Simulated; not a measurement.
**Energy of CuAu₃ along an even scaling of the cell**

System: CuAu₃ (I4/mmm, 4 atoms in the cell).
Method: Kohn-Sham DFT of a periodic cell, PBEsol, all-electron LAPW, scalar-relativistic, no spin polarisation.

The 7 runs differ only in the geometry, by an even scaling of the cell at fixed fractional positions. The structure derives from a Materials Project entry.

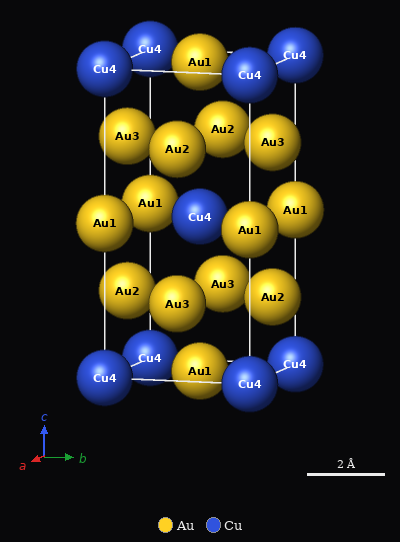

Figure 1. The structure of run 4 (spheres-only view of the cell 2 times as large as that of the calculation, set on its symmetry axes, seen slightly off an axis; atoms are numbered from 1 in the order of the input). An atom can appear more than once, as a periodic image.

**Input of run 4**
```yaml
crystal:
  lattice:
    - [-1.99062777, 1.99062777, 4.08209929]
    - [1.99062777, -1.99062777, 4.08209929]
    - [1.99062777, 1.99062777, -4.08209929]
  atoms:
    - { symbol: Au, position: [0.5, 0.5, 0.0] }
    - { symbol: Au, position: [0.25, 0.75, 0.5] }
    - { symbol: Au, position: [0.75, 0.25, 0.5] }
    - { symbol: Cu, position: [0.0, 0.0, 0.0] }
kpoints:
  mp_grid: { grid: [9, 9, 9] }
scf:
  occupations: { method: fermi_dirac, width: 0.05 }
hamiltonian:
  xc: pbesol
  pseudopotentials: { kind: all_electron, lapw: { basis_error: 0.001 } }
output:
  forces: true
  stress: true
  eigenvalues: true
```

Command:
```bash
dft run input.yaml --threads 2 --pin off --max-ram 8192MiB --backend cpu --events-out ev --progress --plain --runs-dir out
```

Run 5 differs from it as follows:
```diff
-    - [-1.99062777, 1.99062777, 4.08209929]
-    - [1.99062777, -1.99062777, 4.08209929]
-    - [1.99062777, 1.99062777, -4.08209929]
+    - [-2.0038111196, 2.0038111196, 4.109133848]
+    - [2.0038111196, -2.0038111196, 4.109133848]
+    - [2.0038111196, 2.0038111196, -4.109133848]
```

**Results, with one run withheld**

```csv
run,volume per atom (Å³),"free energy per atom, from the lowest run given (meV)",pressure (GPa)
1,15.205,9.39,6.39
2,15.529,0.77,2.24
3,15.852,0.00,−1.39
4,16.176,6.07,−4.55
5,16.499,?,?
6,16.823,35.32,−9.69
7,17.146,57.03,−11.77
```

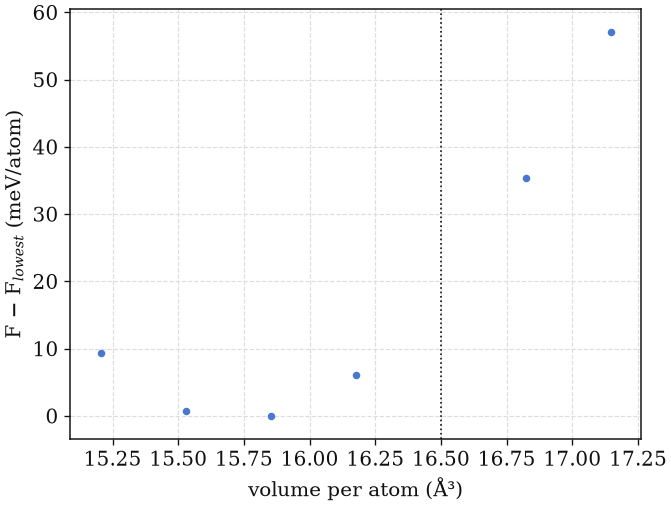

Figure 2. Free energy per atom of the runs given; the dotted line marks run 5.

What should run 5 give?

A cubic polynomial in V^(−2/3) (the Birch–Murnaghan form), fitted to the 6 runs given, misses them by under 0.01 meV per atom. With x = V^(−2/3) − 0.15685 Å⁻², it reads F = 4.0312 − 3676.1 x + 7.2604e+05 x² + 3.7947e+06 x³ (meV per atom). At run 5 it gives 18.07 meV per atom, and the run itself gives 18.10. The slope of the fit gives a pressure −dF/dV of −7.30 GPa there, and the run prints −7.30 GPa. The fit has its minimum at 15.723 Å³ per atom, where V d²F/dV² gives 173 GPa. Cell shape and fractional positions are held, so this is the stiffness under even scaling; the relaxed bulk modulus wasn't computed.

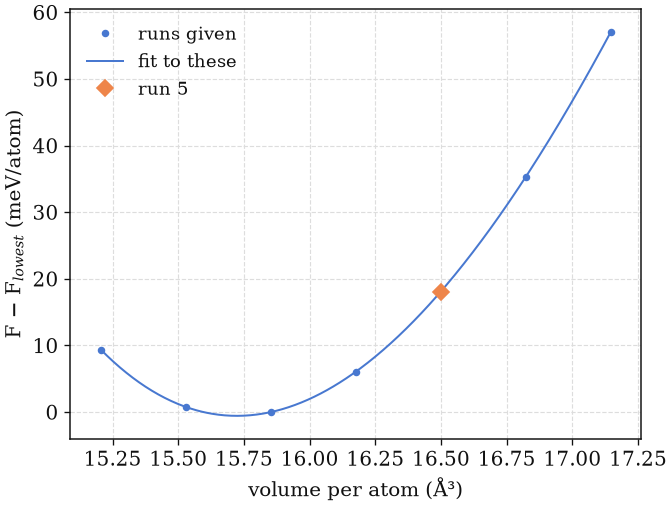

Figure 3. The fit and the withheld run.

**Output, shortened to warnings, some set-up lines, iterations and results (run 5)**
```
Basis set: ecut = 258.3786299680693 eV, 631 PW (Γ), FFT grids on a1+a3, a2+a3, a3, exchange–correlation at level 2
Symmetry: 16 space group operations
k-points: 75 of 729
Initial density: superposition of atomic densities (chi_scale 0.1, normalization cell, long waves kept (reshape's long-wave potential 0.00 eV rms))
[...]
SCF iter   1: F=—  HF=-1596247.553975 eV  |F-HF|=—  |Δ(HF+E_count)|=         —  Δρ=2.84e-2  dr2=3.09e-1  ethr=2.08e-4  ⟨swp⟩=3.0  Hψ=41561  notcnv=0
SCF iter   2: F=—  HF=-1596249.745977 eV  |F-HF|=—  |Δ(HF+E_count)|=    2.19e0  Δρ=1.94e-2  dr2=3.97e-1  ethr=2.08e-4  ⟨swp⟩=3.0  Hψ=22571  notcnv=0
SCF iter   3: F=—  HF=-1596246.261467 eV  |F-HF|=—  |Δ(HF+E_count)|=    3.48e0  Δρ=3.58e-3  dr2=1.57e-2  ethr=1.06e-5  ⟨swp⟩=2.0  Hψ=33028  notcnv=0
SCF iter   4: F=—  HF=-1596245.962216 eV  |F-HF|=—  |Δ(HF+E_count)|=   2.99e-1  Δρ=2.67e-3  dr2=6.87e-3  ethr=1.06e-5  ⟨swp⟩=3.0  Hψ=22040  notcnv=0
SCF iter   5: F=—  HF=-1596245.942450 eV  |F-HF|=—  |Δ(HF+E_count)|=   1.98e-2  Δρ=1.04e-3  dr2=4.33e-4  ethr=4.64e-6  ⟨swp⟩=2.0  Hψ=19296  notcnv=0
SCF iter   6: F=—  HF=-1596245.942441 eV  |F-HF|=—  |Δ(HF+E_count)|=   9.91e-6  Δρ=1.72e-4  dr2=1.95e-5  ethr=2.92e-7  ⟨swp⟩=2.0  Hψ=19374  notcnv=0
SCF iter   7: F=—  HF=-1596245.942440 eV  |F-HF|=—  |Δ(HF+E_count)|=   9.64e-8  Δρ=3.90e-5  dr2=1.25e-6  ethr=1.32e-8  ⟨swp⟩=2.0  Hψ=19374  notcnv=0
SCF iter   8: F=-1596245.942440 eV  HF=-1596245.942440 eV  |F-HF|=5.61e-8  |Δ(HF+E_count)|=   1.29e-7  Δρ=4.28e-6  dr2=1.66e-8  ethr=8.44e-10  ⟨swp⟩=2.2  Hψ=19392  notcnv=0
SCF 1 converged in 8 iterations: F = -1596245.942440 eV  dr2 = 1.66e-8
SCF converged after 8 iterations
Free energy (F): -1596245.942440 eV
Harris-Foulkes:  -1596245.942440 eV  (|F-HF|=5.61e-8)
Internal energy: -1596245.934989 eV  (E = F + TS)
E sigma→0 (E₀):  -1596245.938715 eV
Entropy (-TS):   -0.007452 eV (-1.863 meV/atom)
Fermi energy:    22.043458 eV
--- Per-component energies (eV) ---
  E_band       = -12171.819810
  E_kinetic    = 1813663.715247
  E_xc         = -31116.308198
  E_electrostatic = -3378793.342038  (all electrons and nuclei)
  E_smearing   = -0.007452  (= −TS)
  E_closure    = 0.000000  (closes the sum)
  E_atoms      = -1596229.825346  (free atoms, spherical and without spin; not in F)
  Σ components = -1596245.942440   (vs F -1596245.942440, Δ=0.00e0)
  Basis errors (estimates in eV, not in F): energy 2.0e-4 per atom: plane waves 1.7e-4 (8.6e-5 summed), levels above the bands 2.8e-148, relativity 3.0e-9, radial functions 2.7e-5, core shells 2.4e-8; eigenvalues (radial functions only) 2.2e-6; not estimated: angular momenta, meshes, grids; target …
--- Forces (eV/Å), atoms counted from 1 ---
  atom   1  Au     0.00000000     0.00000000    -0.00000000
  atom   2  Au     0.00000000    -0.00000000     0.00000000
  atom   3  Au     0.00000000     0.00000000     0.00000000
  atom   4  Cu    -0.00000000     0.00000000     0.00000000
  max |Σ_I F_I| component: 1.04e-17 eV/Å
--- Stress (GPa, compression-positive) ---
       -7.219665      -0.000000       0.000000
       -0.000000      -7.219665      -0.000000
        0.000000      -0.000000      -7.463349
  P = ⅓ Tr σ = -7.3009 GPa (-73.009 kbar)
```

Notes: Spin–orbit coupling is left out, which matters for Au.

Run times: 7 timed runs behind this (PBEsol single point; inputs of 4 atoms) took 2 to 2.7 min of wall time each (median 2.1 min), on 2 threads of Intel Xeon at 2.5 GHz (Skylake/Cascade Lake). The hosts were shared, and the program was a development build.
